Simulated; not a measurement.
System: TlIO₃, space group R3m (No. 160).

Input file:
```
crystal:
  lattice:
    - [3.1963682989, 1.8454240978, 2.8351229996]
    - [-3.1963682989, 1.8454240978, 2.8351229996]
    - [0.0, -3.6908481955, 2.8351229996]
  atoms:
    - { symbol: Tl, position: [0.0264603629, 0.0264603629, 0.0264603629] }
    - { symbol: I, position: [0.5044277616, 0.5044277616, 0.5044277616] }
    - { symbol: O, position: [0.8987661399, 0.4540228728, 0.4540228728] }
    - { symbol: O, position: [0.4540228728, 0.8987661399, 0.4540228728] }
    - { symbol: O, position: [0.4540228728, 0.4540228728, 0.8987661399] }
basis:
  ecutwfc: 420
kpoints:
  mp_grid: { grid: [6, 6, 6] }
hamiltonian:
  xc: pbe
scf:
  occupations: { method: fixed }
output:
  forces: true
  stress: true
  eigenvalues: true
  polarization: {}
elastic:
  mode: clamped_ion
  stencil: two_point
```

Method: proper piezoelectric stress tensor of an insulator from Berry phases at small strains, Voigt columns xx yy zz yz xz xy, Cartesian axes of the cell vectors; plane waves with PAW datasets, Γ-centred k mesh. Level: PBE, no spin polarisation.

- wave cutoff: 420 eV
- k mesh: 6×6×6
- occupations: fixed
- pressure: 0 GPa
- ions: clamped
- strain amplitude: 0.002

Predict the piezoelectric tensor e in Voigt notation.

The largest components, equal in size at 0.222 C/m², are e15 and e24. Eight components exceed 1 % of the largest: e15 = −0.222, e16 = −0.166, e21 = −0.166, e22 = 0.166, e24 = −0.222, e31 = 0.071, e32 = 0.071, e33 = 0.038 C/m².

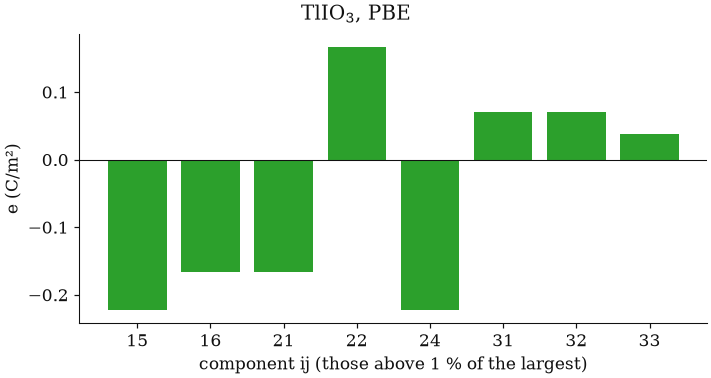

The PBE elastic-constant run behind this (5 atoms in its input) took 92 s (wall time) on 2 threads (processor not recorded). The program was a development build.
